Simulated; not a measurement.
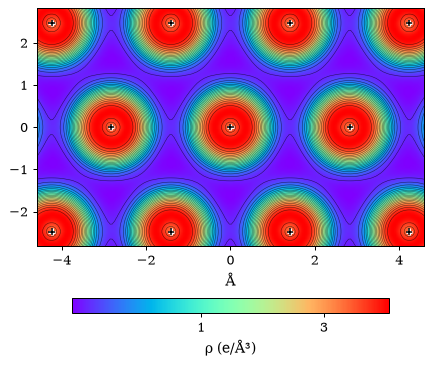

The valence electron density on a plane through atoms (crosses mark nuclei in the plane).

Computed with an electronic-structure code, DFT r2SCAN, scalar-relativistic, plane waves, PAW.

Candidates:
A. W, a = 2.83 Å, b = 2.83 Å, c = 4.06 Å, α = 90.00°, β = 90.00°, γ = 90.00°. Space group I4/mmm; changed on purpose from its base cell (strain -0.015 along x and y, +0.000 along z, atoms carried along).
B. SnO₂, a = 4.76 Å, b = 4.76 Å, c = 3.20 Å, α = 90.00°, β = 90.00°, γ = 90.00°. Space group P4₂/mnm; a cell that goes back to a database of computed crystals (as listed there, or changed since), not necessarily the ambient phase.
C. Mo, a = 2.74 Å, b = 2.74 Å, c = 2.56 Å, α = 90.00°, β = 90.00°, γ = 120.00°. Space group P6/mmm; a cell that goes back to a database of computed crystals (as listed there, or changed since), not necessarily the ambient phase; computed without spin polarisation.

Which system is this?

Candidate A: W on the (011) plane of the conventional cell, which holds W. W–W (2.83 Å): the density is about 0.37 e/Å³ at the midpoint.

Wall-clock times: r2SCAN single point (2 runs), 31 to 32 s each on one thread; r2SCAN cell relaxation (6 atoms), 84 s on 2 threads. They ran on various AMD EPYC and Intel Xeon processors. The times give a sense of scale, and aren't a controlled comparison. The hosts were shared with other jobs. The program was a development build.
